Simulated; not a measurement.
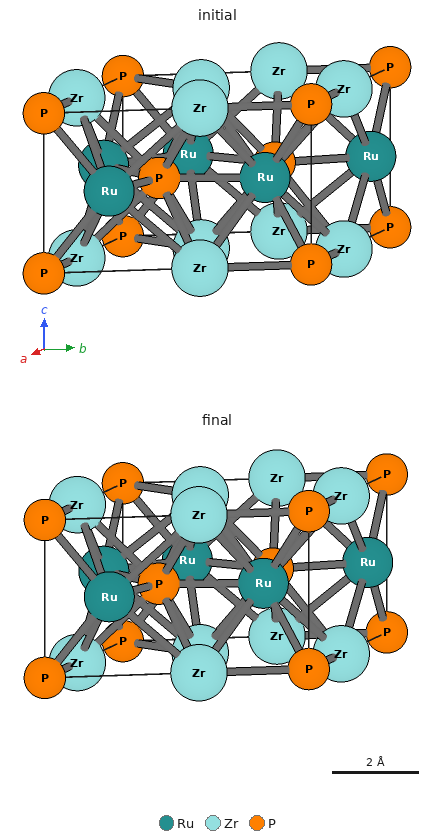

The structure of crystalline ZrPRu (set up in P-62m) before (top) and after (bottom) a relaxation, at one scale.

A ball-and-stick model of the cell of the calculation, seen slightly off an axis.

The run lets cell and atoms move.

Method: Kohn-Sham DFT of a periodic cell, LDA, built-in PAW.

The input:
```yaml
crystal:
  lattice:
    - [6.4543810399, 0.0, 0.0]
    - [-3.22719052, 5.5896579463, 0.0]
    - [0.0, 0.0, 3.80104855]
  atoms:
    - { symbol: Ru, position: [0.0, 0.24439269, 0.5] }
    - { symbol: Ru, position: [0.24439269, 0.0, 0.5] }
    - { symbol: Ru, position: [0.75560731, 0.75560731, 0.5] }
    - { symbol: Zr, position: [0.0, 0.58407478, 0.0] }
    - { symbol: Zr, position: [0.58407478, 0.0, 0.0] }
    - { symbol: Zr, position: [0.41592522, 0.41592522, 0.0] }
    - { symbol: P, position: [0.0, 0.0, 0.0] }
    - { symbol: P, position: [0.3333333333, 0.6666666667, 0.5] }
    - { symbol: P, position: [0.6666666667, 0.3333333333, 0.5] }
hamiltonian:
  xc: lda
  pseudopotentials: { kind: paw }
kpoints:
  mp_grid: { grid: [5, 5, 7] }
scf:
  occupations: { method: fermi_dirac, width: 0.05 }
output:
  forces: true
  stress: true
  eigenvalues: true
relax:
  f_tol: 0.01
  max_steps: 40
  cell: { stress_tol: 0.05 }
```

Command:
```bash
dft run input.yaml --threads 4 --pin off --max-ram 11264MiB --backend cpu --events-out ev --progress --plain --runs-dir out
```

Describe what moved and what it gained.

Over 5 accepted moves (6 points after the start) the energy falls by 16.1 meV per atom. The largest force component goes from 0.1 to 0.00092 eV/Å. Pressure: −8.58 GPa at the start and −0.01 GPa at the end. The SCF was repeated once at an unchanged geometry on a basis and grid sized afresh for the cell, which shifted the energy by 0.1 meV per atom at most. The atoms keep their places relative to the cell (all moves are under 0.005 Å). The drawn cell changes as follows: a = b 6.454 → 6.373 Å (−1.3 %), c 3.801 → 3.750 Å (−1.3 %); the volume changes by −3.8 %. Near-neighbour distances that change, for instance: Zr–Zr 3.361 → 3.319 Å, Ru–Zr 3.012 → 2.973 Å, Ru–Zr 2.902 → 2.864 Å, Ru–Ru 2.732 → 2.696 Å. The space group stays P-62m (No. 189). Cost: 59 s on 4 threads of Intel(R) Xeon(R) Processor @ 2.50GHz (Skylake/Cascade Lake), with other jobs on the host, peak memory 0.6 GiB.
